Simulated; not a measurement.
**Run report: TaAl23O36 (charge +1), single-point calculation (part 3 of 3)**

TaAl23O36 (defect cell, 60 atoms in the cell, total charge +1); DFT PBE, scalar-relativistic, plane waves, PAW, spin-polarised; cutoff 420 eV, 2×2×1 k-mesh, Gaussian smearing of 0.05 eV, collinear spins. The structure derives from a Materials Project entry.

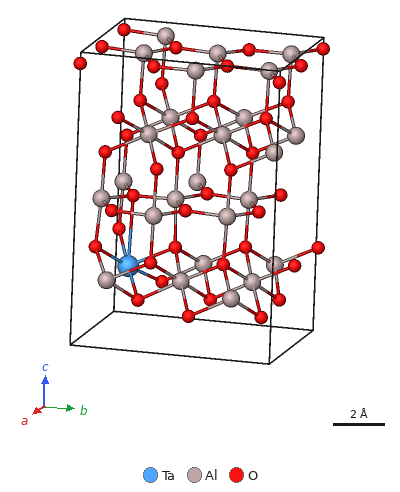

**Figure 1.** The input geometry (ball-and-stick view of the cell of the calculation, seen slightly off an axis). An atom can appear more than once, as a periodic image.

What the program printed, continued
```
  k-point 0 ↑: bands = ["-60.0476", "-26.7672", "-26.7234", "-26.4122", "-11.6956", "-11.2331", "-10.7680", "-10.6847", "-10.6154", "-10.4674", "-10.4238", "-10.3470", "-10.2483", "-10.1703", "-10.1601", "-10.0978", "-9.9778", "-9.9291", "-9.9195", "-9.8749", "-9.6819", "-9.6546", "-9.6042", "-9.5164", "-9.1251", "-9.0177", "-8.8866", "-8.8694", "-8.7958", "-8.7717", "-8.6810", "-8.5494", "-8.5335", "-8.4814", "-8.0221", "-7.9786", "-7.9463", "-7.9303", "-7.8672", "-7.8266",
      "0.8381", "0.9479", "1.0921", "1.2152", "1.3092", "1.3561", "1.3972", "1.4629", "1.6237", "1.7784", "1.7983", "1.8367", "1.9832", "2.0996", "2.3370", "2.4609", "2.5852", "2.6275", "2.7140", "2.8031", "2.9372", "2.9541", "3.0737", "3.1864", "3.2646", "3.2963", "3.3216", "3.5320", "3.5568", "3.6076", "3.6490", "3.6708", "3.7128", "3.7319", "3.7618", "3.8096", "3.8246", "3.8583", "3.8819", "3.9139",
      "3.9326", "4.0058", "4.0947", "4.1114", "4.1971", "4.2700", "4.2855", "4.3469", "4.4999", "4.5266", "4.5621", "4.5745", "4.6457", "4.7753", "4.9086", "4.9381", "5.0097", "5.0642", "5.1660", "5.3269", "5.4367", "5.4811", "5.5017", "5.6100", "5.6968", "5.7250", "5.7995", "5.8566", "5.9327", "5.9821", "6.0104", "6.1308", "6.1417", "6.1642", "6.1953", "6.2433", "6.2795", "6.3115", "6.3713", "6.4552",
      "6.5163", "6.5503", "6.6300", "6.6778", "6.7145", "6.8043", "6.8338", "6.9105", "6.9202", "6.9209", "7.0687", "7.1575", "7.1689", "7.3120", "7.3244", "7.3556", "7.3846", "7.4693", "7.5221", "7.5729", "7.6252", "7.6311", "7.6506", "7.6978", "7.7463", "7.7536", "7.7562", "8.3680", "10.1674", "10.6417", "10.7562", "12.6905", "14.1495", "14.5740", "14.7672", "15.1681", "15.1846", "15.2572", "15.3501", "15.4062",
      "15.4563", "15.5923", "15.8285", "15.8781", "15.9787", "15.9987", "16.0731", "16.2328", "16.2756", "16.5396", "16.6202", "16.7673", "16.9213", "17.0141", "17.1475", "17.2557", "17.4389", "17.5089", "17.5649", "17.6853", "17.8202", "17.9891", "18.0542", "18.1871", "18.3534", "18.5177", "18.6630", "18.8042", "18.8854", "19.3810", "19.6282", "19.6987", "19.8458", "20.0260", "20.0382", "20.1265", "20.2060", "20.2804", "20.3385", "20.3604",
      "20.4352", "20.5316", "20.5909", "20.6647", "20.7113", "20.8539", "20.9256", "20.9482", "20.9668", "21.0065"]
  k-point 1 ↑: bands = ["-60.0476", "-26.7672", "-26.7234", "-26.4122", "-11.5140", "-11.2520", "-11.0738", "-10.9229", "-10.5710", "-10.3473", "-10.3298", "-10.2602", "-10.1785", "-10.1617", "-10.1536", "-10.1085", "-10.0500", "-9.9758", "-9.9214", "-9.8056", "-9.6860", "-9.6703", "-9.5017", "-9.4011", "-9.2956", "-9.1475", "-8.9987", "-8.8019", "-8.7800", "-8.7041", "-8.5496", "-8.5335", "-8.4984", "-8.4804", "-8.0238", "-8.0156", "-7.9785", "-7.9346", "-7.9016", "-7.8097",
      "0.7751", "0.8752", "0.9355", "0.9521", "1.2212", "1.2549", "1.3929", "1.4476", "1.6416", "1.7830", "1.8298", "2.1196", "2.2001", "2.2590", "2.4629", "2.5937", "2.6585", "2.7149", "2.8698", "2.8862", "2.9067", "2.9195", "2.9651", "3.0071", "3.1587", "3.1945", "3.2472", "3.3026", "3.4278", "3.5639", "3.5871", "3.6136", "3.6930", "3.7444", "3.7891", "3.8299", "3.8484", "3.9040", "4.0030", "4.0410",
      "4.0884", "4.1523", "4.2038", "4.2968", "4.3378", "4.3577", "4.4056", "4.4243", "4.4430", "4.4893", "4.6109", "4.6961", "4.7668", "4.8592", "4.9083", "4.9474", "5.0027", "5.0411", "5.1349", "5.1638", "5.2321", "5.3909", "5.4473", "5.5050", "5.7161", "5.8161", "5.8479", "5.8744", "5.9185", "5.9557", "5.9677", "6.0429", "6.0569", "6.0707", "6.1014", "6.1739", "6.1999", "6.3034", "6.3525", "6.4143",
      "6.4588", "6.4937", "6.5383", "6.5978", "6.6450", "6.6749", "6.6843", "6.8918", "6.9246", "7.0803", "7.1019", "7.1291", "7.1568", "7.2319", "7.3116", "7.3466", "7.4218", "7.5123", "7.5308", "7.5429", "7.6691", "7.7109", "7.7302", "7.7310", "7.7367", "7.8186", "7.9619", "8.1233", "10.1933", "10.6354", "10.7656", "13.8301", "14.0678", "14.2897", "14.5286", "15.0592", "15.1666", "15.2082", "15.3238", "15.4333",
      "15.4590", "15.6328", "15.6871", "15.8560", "15.9726", "16.0141", "16.0982", "16.5183", "16.5554", "16.6547", "16.7314", "16.8054", "16.8762", "17.0217", "17.1582", "17.3122", "17.4317", "17.5193", "17.5425", "17.6432", "17.6544", "17.8261", "17.9304", "18.0297", "18.1813", "18.3378", "18.3733", "18.8048", "19.0545", "19.4975", "19.5689", "19.8049", "19.8780", "19.9110", "19.9862", "20.1050", "20.1803", "20.2090", "20.2984", "20.3348",
      "20.4313", "20.4476", "20.5263", "20.7171", "20.7731", "20.8116", "20.8719", "20.9349", "20.9827", "21.0381"]
  k-point 2 ↑: bands = ["-60.0476", "-26.7677", "-26.7234", "-26.4122", "-11.2229", "-11.1545", "-10.8845", "-10.8751", "-10.5569", "-10.5451", "-10.3935", "-10.3507", "-10.3240", "-10.2755", "-10.2122", "-10.1811", "-10.1204", "-10.0808", "-9.9133", "-9.8590", "-9.7441", "-9.5657", "-9.4027", "-9.3365", "-9.2127", "-9.1991", "-8.9851", "-8.7931", "-8.7693", "-8.7631", "-8.6874", "-8.6586", "-8.5460", "-8.5347", "-7.9676", "-7.9610", "-7.9028", "-7.8941", "-7.8298", "-7.8115",
      "1.3107", "1.3566", "1.4574", "1.4637", "1.5041", "1.5978", "1.6959", "1.7741", "1.8710", "1.9620", "2.0524", "2.0920", "2.3105", "2.3836", "2.4672", "2.5687", "2.6609", "2.6957", "2.7376", "2.7973", "2.8493", "2.9148", "2.9716", "3.0386", "3.0570", "3.1047", "3.1703", "3.2364", "3.2915", "3.3295", "3.4249", "3.4343", "3.5367", "3.6061", "3.6335", "3.6853", "3.7761", "3.8533", "3.8829", "3.9232",
      "3.9502", "4.0349", "4.1501", "4.1656", "4.1797", "4.2155", "4.2281", "4.3107", "4.3580", "4.4273", "4.4536", "4.5322", "4.5769", "4.6249", "4.6577", "4.7735", "4.8405", "4.9426", "4.9939", "5.0150", "5.1920", "5.2568", "5.3688", "5.4904", "5.5194", "5.5896", "5.6140", "5.7231", "5.7968", "5.8313", "5.8908", "5.9365", "6.0468", "6.0884", "6.1609", "6.2023", "6.2450", "6.2801", "6.3386", "6.3711",
      "6.3967", "6.4721", "6.5781", "6.6219", "6.6301", "6.6508", "6.6679", "6.7152", "6.9404", "6.9874", "7.1431", "7.1799", "7.2153", "7.2590", "7.3161", "7.3306", "7.4798", "7.5037", "7.5352", "7.5553", "7.6774", "7.7448", "7.7637", "7.8088", "7.8738", "7.8881", "7.9060", "7.9350", "10.2443", "10.8015", "11.0007", "14.3246", "14.4602", "14.6026", "14.7949", "14.9160", "15.2980", "15.6268", "15.7917", "15.8280",
      "15.9009", "16.0382", "16.0817", "16.1589", "16.1942", "16.2527", "16.3399", "16.8697", "16.9377", "16.9853", "17.2105", "17.4402", "17.5723", "17.6141", "17.6718", "17.7420", "17.8530", "17.9372", "18.0255", "18.0745", "18.1546", "18.2390", "18.3667", "18.5091", "18.5721", "18.6774", "18.7214", "18.9500", "19.1375", "19.1835", "19.4628", "19.5387", "19.5636", "19.6501", "19.7255", "19.7978", "19.8303", "19.8972", "19.9320", "19.9780",
      "20.0377", "20.1469", "20.1916", "20.3432", "20.3966", "20.5190", "20.5697", "20.6206", "20.7324", "20.7465"]
  k-point 3 ↓: bands = ["-59.7252", "-26.4803", "-26.4252", "-25.6690", "-11.1072", "-11.0530", "-10.8482", "-10.7968", "-10.7824", "-10.6979", "-10.5800", "-10.5048", "-10.2805", "-10.2138", "-10.0975", "-10.0351", "-10.0137", "-9.9638", "-9.9216", "-9.8873", "-9.7799", "-9.5823", "-9.4777", "-9.2283", "-9.1620", "-9.0948", "-8.9955", "-8.9740", "-8.9079", "-8.8430", "-8.6736", "-8.6633", "-8.3446", "-8.3421", "-8.0540", "-8.0465", "-7.8996", "-7.8813", "-7.8177", "-7.8010",
      "1.3150", "1.3779", "1.4671", "1.5132", "1.6032", "1.6479", "1.7048", "1.8663", "1.9253", "1.9598", "2.0565", "2.1007", "2.2685", "2.3630", "2.3992", "2.5508", "2.5999", "2.6309", "2.6754", "2.7158", "2.8090", "2.8743", "2.9096", "2.9379", "3.0050", "3.0850", "3.0975", "3.2295", "3.3758", "3.3882", "3.4310", "3.5384", "3.7042", "3.7321", "3.7756", "3.8079", "3.8305", "3.9150", "3.9464", "4.0117",
      "4.0404", "4.0757", "4.1485", "4.1834", "4.2058", "4.2328", "4.2398", "4.3380", "4.3645", "4.3909", "4.4481", "4.4778", "4.5118", "4.6314", "4.6504", "4.7120", "4.7602", "4.9475", "5.0413", "5.0729", "5.1472", "5.2120", "5.3152", "5.4367", "5.4758", "5.5349", "5.5780", "5.7048", "5.7545", "5.8666", "5.9167", "6.0150", "6.0734", "6.1564", "6.2028", "6.2503", "6.2768", "6.3150", "6.3210", "6.3544",
      "6.3923", "6.4553", "6.5024", "6.5708", "6.6011", "6.6527", "6.8483", "6.9186", "7.0289", "7.0664", "7.1909", "7.2013", "7.2823", "7.2950", "7.3523", "7.3824", "7.5446", "7.6175", "7.6406", "7.6670", "7.6706", "7.6826", "7.7183", "7.7259", "7.7407", "7.7968", "7.8422", "7.8530", "11.0263", "11.2776", "11.7530", "14.5244", "14.8553", "14.8754", "14.9278", "15.0137", "15.2696", "15.3316", "15.4112", "15.5506",
      "15.6488", "15.9659", "16.2850", "16.3651", "16.3869", "16.4297", "16.4596", "16.5266", "16.7988", "16.9291", "17.0364", "17.1183", "17.1778", "17.4988", "17.7413", "17.8740", "17.9501", "18.1034", "18.1106", "18.2127", "18.2366", "18.2751", "18.2814", "18.3532", "18.5864", "18.6487", "18.8574", "18.9734", "19.0284", "19.3365", "19.4294", "19.4596", "19.5724", "19.7392", "19.8033", "19.9470", "20.0100", "20.0211", "20.0513", "20.1373",
      "20.1862", "20.1873", "20.3127", "20.4557", "20.4931", "20.5179", "20.5339", "20.6832", "20.7359", "20.7790"]
--- Löwdin populations: 60 sites ---
  site symbol       q [e]    m [muB]
     0     Ta     11.3338     0.8656
     1     Al      1.7575     0.0039
     2     Al      1.7392     0.0020
     3     Al      1.7284     0.0001
     4     Al      1.7394     0.0022
     5     Al      1.7312     0.0000
     6     Al      1.7378     0.0020
     7     Al      1.7281     0.0001
     8     Al      1.7377     0.0021
     9     Al      1.7286     0.0001
    10     Al      1.7316     0.0000
    11     Al      1.7312     0.0000
    12     Al      1.6579     0.0014
    13     Al      1.6579     0.0015
    14     Al      1.6598     0.0013
    15     Al      1.6650     0.0073
    16     Al      1.6588     0.0002
    17     Al      1.6655     0.0073
    18     Al      1.6514     0.0001
    19     Al      1.6522     0.0002
    20     Al      1.6547     0.0001
    21     Al      1.6546     0.0003
    22     Al      1.6670     0.0074
    23     Al      1.6565     0.0005
    24      O      6.8405     0.0190
    25      O      6.8438    -0.0001
    26      O      6.8449     0.0000
    27      O      6.8422     0.0012
    28      O      6.8451     0.0001
    29      O      6.8453     0.0070
    30      O      6.8439    -0.0000
    31      O      6.8420     0.0006
    32      O      6.8436    -0.0000
    33      O      6.8438     0.0001
    34      O      6.8443     0.0072
    35      O      6.8444     0.0075
    36      O      6.7723     0.0004
    37      O      6.7714     0.0004
    38      O      6.7720     0.0004
    39      O      6.7137     0.0071
    40      O      6.7715    -0.0000
    41      O      6.7145     0.0074
    42      O      6.7700     0.0001
    43      O      6.7743    -0.0003
    44      O      6.7696     0.0001
    45      O      6.7742     0.0002
    46      O      6.7172     0.0072
    47      O      6.7743     0.0008
    48      O      6.7285     0.0013
    49      O      6.7289     0.0015
    50      O      6.7307     0.0014
    51      O      6.7853     0.0001
    52      O      6.7838     0.0032
    53      O      6.7843     0.0002
    54      O      6.7861    -0.0000
    55      O      6.7850     0.0001
    56      O      6.7846     0.0014
    57      O      6.7837     0.0005
    58      O      6.7840     0.0001
    59      O      6.7829     0.0011
  spilling = 0.007433 (of n_electrons = 297.000000)
--- Bader charges: 60 sites ---
  site symbol  charge [e]  shift [e]    m [muB]
     0     Ta      2.4846     0.0016     0.7776
     1     Al      2.5379     0.0015     0.0009
     2     Al      2.5407     0.0015     0.0004
     3     Al      2.5363     0.0014     0.0000
     4     Al      2.5399     0.0015     0.0005
     5     Al      2.5366     0.0014     0.0000
     6     Al      2.5412     0.0015     0.0004
     7     Al      2.5353     0.0014     0.0000
     8     Al      2.5402     0.0015     0.0005
     9     Al      2.5352     0.0014     0.0001
    10     Al      2.5366     0.0014     0.0000
    11     Al      2.5356     0.0014     0.0001
    12     Al      2.5503     0.0024     0.0005
    13     Al      2.5501     0.0024     0.0005
    14     Al      2.5503     0.0025     0.0005
    15     Al      2.5505     0.0024     0.0012
    16     Al      2.5511     0.0025     0.0001
    17     Al      2.5502     0.0024     0.0012
    18     Al      2.5511     0.0025     0.0000
    19     Al      2.5503     0.0025     0.0000
    20     Al      2.5512     0.0025     0.0000
    21     Al      2.5504     0.0025     0.0004
    22     Al      2.5502     0.0024     0.0012
    23     Al      2.5506     0.0025     0.0009
    24      O     -1.6992     0.0018     0.0249
    25      O     -1.6962     0.0021     0.0001
    26      O     -1.6974     0.0021     0.0002
    27      O     -1.6929     0.0021     0.0015
    28      O     -1.6976     0.0021     0.0003
    29      O     -1.7081     0.0021     0.0165
    30      O     -1.6969     0.0021     0.0001
    31      O     -1.6969     0.0020     0.0008
    32      O     -1.6973     0.0021     0.0001
    33      O     -1.7008     0.0021     0.0003
    34      O     -1.7091     0.0020     0.0169
    35      O     -1.7095     0.0020     0.0174
    36      O     -1.6806     0.0009     0.0005
    37      O     -1.6806     0.0009     0.0005
    38      O     -1.6798     0.0009     0.0005
    39      O     -1.5634     0.0004     0.0276
    40      O     -1.6791     0.0009     0.0000
    41      O     -1.5631     0.0003     0.0281
    42      O     -1.6787     0.0009     0.0001
    43      O     -1.6839     0.0009     0.0000
    44      O     -1.6789     0.0009     0.0001
    45      O     -1.6782     0.0009     0.0005
    46      O     -1.5632     0.0004     0.0274
    47      O     -1.6735     0.0009     0.0012
    48      O     -1.5611     0.0005     0.0128
    49      O     -1.5604     0.0005     0.0132
    50      O     -1.5604     0.0006     0.0127
    51      O     -1.6811     0.0009     0.0000
    52      O     -1.6747     0.0009     0.0040
    53      O     -1.6808     0.0009     0.0001
    54      O     -1.6850     0.0010     0.0003
    55      O     -1.6794     0.0009     0.0001
    56      O     -1.6787     0.0010     0.0019
    57      O     -1.6794     0.0009     0.0007
    58      O     -1.6807     0.0009     0.0000
    59      O     -1.6796     0.0009     0.0014
  estimated error of the sums over rays = 5.5e-4 e
```

Key numbers

```csv
quantity,value
outcome,converged
electrons treated,297
free energy,−42813.7313 eV
Fermi energy,10.440 eV
gap on the k-point mesh,0.39 eV
net moment of the cell,1.00 μB
integrated absolute moment,1.07 μB
largest force (length of the vector),1.603 eV/Å
hardware,"4 threads of Arm Neoverse V1, 24 GiB of memory available, shared host"
wall time,3.5 min (CPU time 14 min)
peak memory,2.4 GiB
```

Remarks

The cell is charged and computed with a neutralising background, so its energy and pressure depend on the cell and aren't those of a real crystal. Spin–orbit coupling is left out, which matters for Ta.
